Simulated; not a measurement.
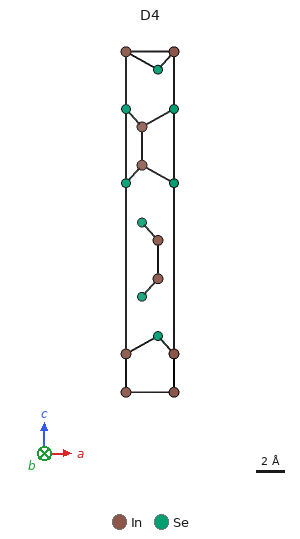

Crystalline InSe (set up in R3m), relaxed (cell and atoms) with several dispersion corrections. The picture shows the result with D4. The picture is a ball-and-stick view of the conventional cell (3 times the calculation's cell), seen along the b axis. Lengths and directions refer to the drawn axes.

Computed with an electronic-structure code: PBEsol, built-in PAW. (plane-wave cutoff 420 eV; k-point mesh 8 × 8 × 8; occupations fermi-dirac; smearing width 0.05 eV; no spin polarisation; cell and atoms relaxed; force threshold 0.01 eV/Å)

```csv
dispersion correction,volume (Å³/atom),a (Å),c (Å)
D4,27.982,3.980,24.475
none,29.333,4.009,25.284
D3(BJ)-ATM,27.547,3.968,24.247
D3(BJ),?,?,?
```

Q: One row is withheld. What does the calculation give there?

A: With D3(BJ) the volume is the smallest of the series, below D3(BJ)-ATM (27.547). The calculation gives 27.384 Å³/atom (a = 3.961 Å, c = 24.182 Å). In order of volume: D3(BJ) < D3(BJ)-ATM < D4 < none; the spread is 7.1 %.

Limits of the set-up: without a dispersion correction the spacing of layers or molecules that only dispersion holds together is unreliable.

Run times: 4 timed runs behind this (inputs of 4 atoms) took 86 s to 1.9 min of wall time each, on 2 threads of Intel Xeon Platinum 8259CL (Skylake/Cascade Lake). For example: PBEsol cell relaxation, 86 s; PBEsol+D3(BJ) cell relaxation, 1.9 min. The times give a sense of scale, and aren't a controlled comparison. The hosts were shared, so the times are rough. The program was a development build.
